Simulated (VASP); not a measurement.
System: wurtzite GaN, space group P6_3mc (No. 186), 4 atoms in the cell; a = 3.180 Å, c = 5.166 Å (hexagonal axes). Starting point: PBEsol, VASP PAW PBE potentials, release 64 (Ga_d_GW, N_GW), no spin polarisation, no spin-orbit coupling, 6×6×3 k mesh, 450 eV cutoff, Gaussian smearing of 0.01 eV (VASP). Many-body step: G0W0 with cutoff of the response function 230 eV, empty bands 440, GW iterations 1 and frequency points 50.

In PBEsol the smallest gap over these k points is 1.93 eV, with direct gaps of 1.93 eV at Γ, 5.94 eV at M and 7.72 eV at K.

What does G0W0 give?

Over the k points that were corrected, the smallest gap goes from 1.93 eV in PBEsol (direct at Γ) to 3.22 eV in G0W0 (direct at Γ), a change of +1.29 eV (+67 %). Counted from the valence top, the lowest empty level moves by +1.29 eV at Γ, +1.36 eV at M and +1.21 eV at K; over the 14 points that were corrected the shifts run from +1.21 to +1.47 eV: a spread of 0.26 eV on a mean of 1.35 eV, so one scissor shift describes this level only roughly. The top filled level also moves against the valence top, by −0.20 eV at K. Down to 5.4 eV under the top, the filled levels drop by about 0.04 eV more for each eV of depth, so the valence band is stretched by about 4 %.

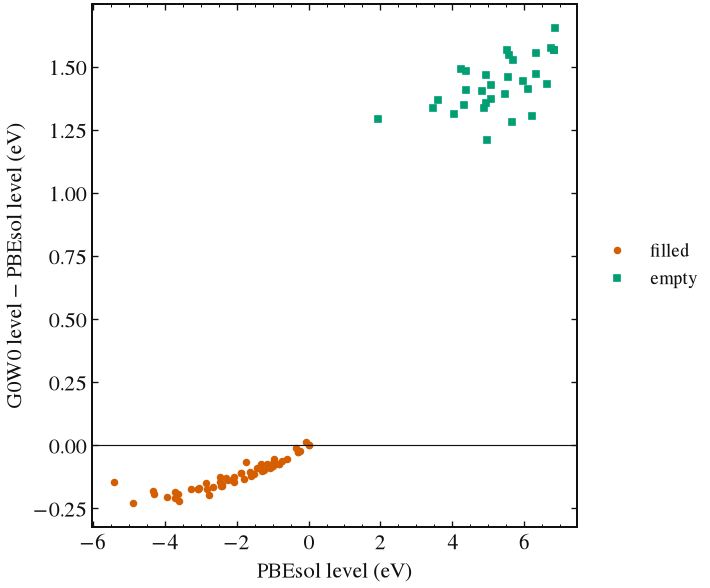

Change of each level from PBEsol to G0W0 against its PBEsol energy, both sets counted from their own valence top. Levels over 8 eV under the top or 5 eV above the conduction bottom aren't drawn.

| k point | PBEsol direct gap (eV) | G0W0 direct gap (eV) |
| --- | --- | --- |
| Γ | 1.93 | 3.22 |
| M | 5.94 | 7.38 |
| K | 7.72 | 9.13 |

Bands, screening cutoff and mesh are small and nothing is extrapolated, so the quasiparticle values aren't converged. The PAW data sets were made with another functional.

Time and hardware: the VASP run behind this (4 atoms in its input) took 19 min on 8 MPI ranks of AMD EPYC 7R13 (Zen 3). Command: `mpirun -np 8 vasp_std > vasp.out`. The host was shared, so the time is rough.
